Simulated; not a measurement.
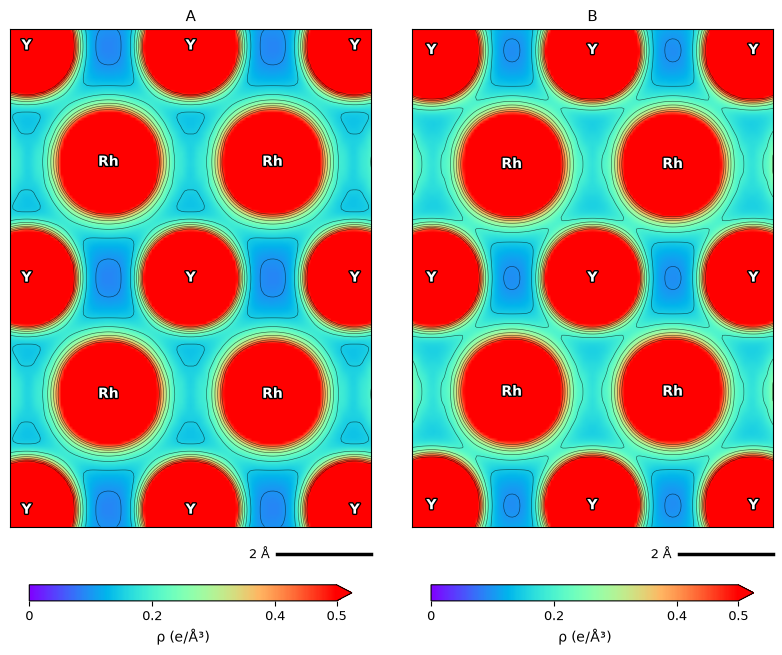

YRh. The valence electron density of two cells that differ in size, on the (011) plane of each (indices in the axes of the calculation cell), at one length scale and on one colour scale: A has 21.1 Å³ an atom and B 19.9.

Theory: DFT r2SCAN, scalar-relativistic, plane waves, PAW.

In a PAW calculation such maps are meaningful between the atoms, not at the nuclei.

The larger cell:

```
Y Rh
1.0
     3.48362    0.00000    0.00000
     0.00000    3.48362    0.00000
     0.00000    0.00000    3.48362
Y Rh
1 1
Direct
  0.50000 0.50000 0.50000
  0.00000 0.00000 0.00000
```

The smaller cell: a = 3.417 Å, b = 3.417 Å, c = 3.417 Å, α = 90.00°, β = 90.00°, γ = 90.00°.

What does the compression do to the bonding and the properties?

From the larger cell to the smaller, Y–Rh goes from 3.02 to 2.96 Å, and the density at its midpoint from 0.19 to 0.21 e/Å³; the pressure goes from −6 to 0.0 GPa.

Cost: of two timed runs behind this (r2SCAN single point; inputs of 2 atoms), the shorter took 12 s of wall time and the longer 33 s, on one thread (processor not recorded). The program was a development build.
